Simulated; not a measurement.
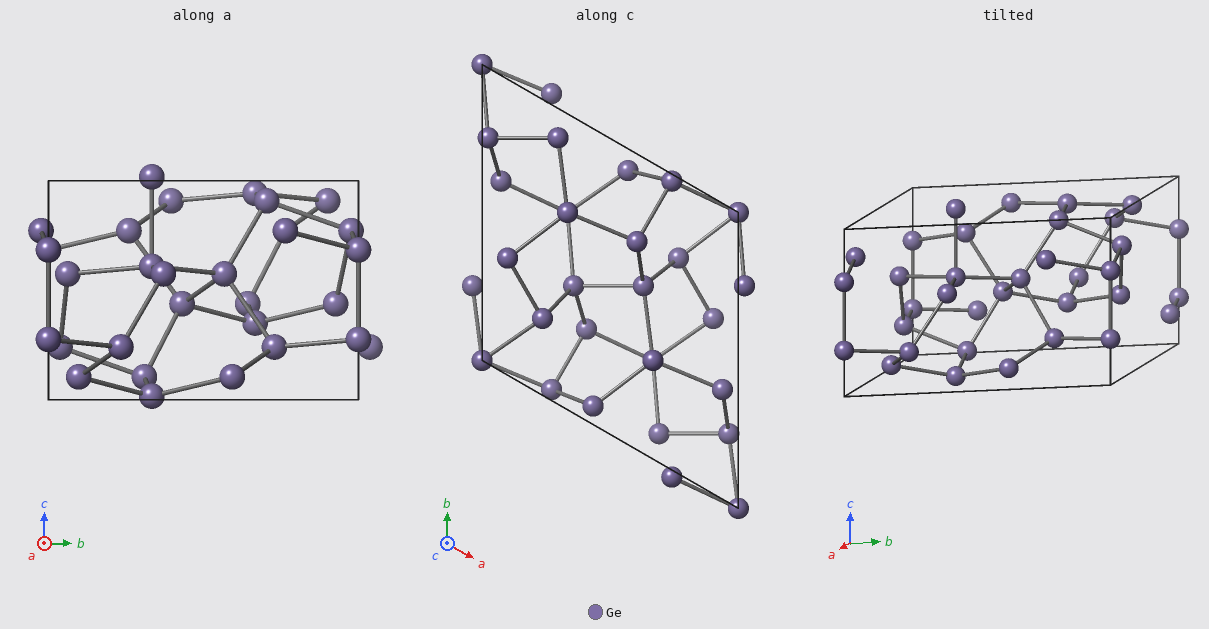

The crystal in a ball-and-stick representation, seen along the a axis, along the c axis and slightly off an axis. The parallelepiped is the conventional unit cell.

Lattice: a = 9.814 Å, b = 9.814 Å, c = 6.010 Å, α = 90.00°, β = 90.00°, γ = 120.00°.

Bonds shown: Ge–Ge up to 2.75 Å (cut-off distances).

Question: How many atoms count towards one cell?

Answer: 24 (germanium), counting shared atoms by their share.

Question: What are the crystal system and the lattice centring?

Answer: Rhombohedral (trigonal R) lattice; the crystal system is trigonal.

Question: Describe the environment of the Ge atoms.

Answer: Each Ge has four Ge at about 2.5 Å.

Question: Describe the bonded network.

Answer: The bonds build a three-dimensional framework.

The structure was taken from a structure listed in the Materials Project. The cell was then strained or its atoms displaced on purpose. It went into a calculation with the program.

The PBEsol single point behind this (8 atoms in its input) took 13 s on 2 threads of AMD EPYC 9R45 (Zen 5), with a peak memory of 0.99 GiB. The host was shared with other jobs. The program was a development build.
